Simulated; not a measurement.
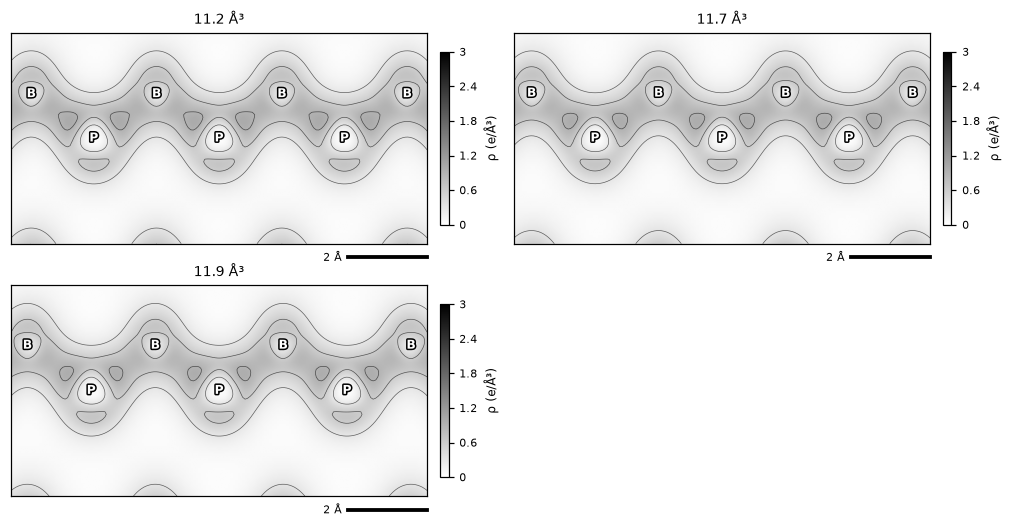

BP. The valence electron density of cells scaled evenly to different volumes (given per atom above each panel), on the (101̄) plane of each (indices in the axes of the cell below), at one length scale and on one colour scale.

Level of theory: Kohn-Sham DFT of a periodic cell, BPBE, built-in PAW.

In a PAW calculation such maps are meaningful between the atoms, not at the nuclei.

The largest cell:

```cif
data_structure
_symmetry_space_group_name_H-M 'P 1'
_symmetry_Int_Tables_number 1
_cell_length_a 3.2718
_cell_length_b 3.2718
_cell_length_c 3.2718
_cell_angle_alpha 60.000
_cell_angle_beta 60.000
_cell_angle_gamma 60.000
_cell_volume 24.77
loop_
_atom_site_label
_atom_site_type_symbol
_atom_site_fract_x
_atom_site_fract_y
_atom_site_fract_z
_atom_site_occupancy
P1 P 0.75000 0.75000 0.75000 1
B1 B 0.00000 0.00000 0.00000 1
```

| volume (Å³/atom) | B–P contact in the plane (Å) | ρ at its midpoint (e/Å³) | pressure (GPa) | gap on the mesh (eV) | 
| --- | --- | --- | --- | --- |
| 11.21 | 1.938 | 0.934 | 8.8 | 1.19 | 
| 11.45 | 1.952 | ? | ? | ? | 
| 11.68 | 1.965 | 0.898 | 1.4 | 1.25 | 
| 11.92 | 1.978 | 0.881 | −1.7 | 1.27 | 
| 12.38 | 2.004 | 0.849 | −7.2 | 1.32 | 

Estimate the missing row, and compare with the calculation.

Over the known rows ln ρ falls by 1.45 per Å of B–P distance (a least-squares line), which gives 0.915 e/Å³ at 1.952 Å; the calculation gives 0.916 e/Å³. For the pressure, a straight line in volume between the neighbouring rows gives 5.0 GPa; the calculation gives 4.9. For the gap on the mesh, a straight line in volume between the neighbouring rows gives 1.22 eV; the calculation gives 1.22.

Timing: 5 timed runs behind this (BPBE single point; inputs of 2 atoms) needed 0.94 to 1 s of wall time each (median 1 s), on 2 threads of Intel Xeon at 2.7 GHz. Launch command: `dft run input.yaml --threads 2 --pin off --max-ram 5120MiB --backend cpu --events-out ev --progress --plain --runs-dir out`. The hosts were shared with other jobs. The program was a development build.
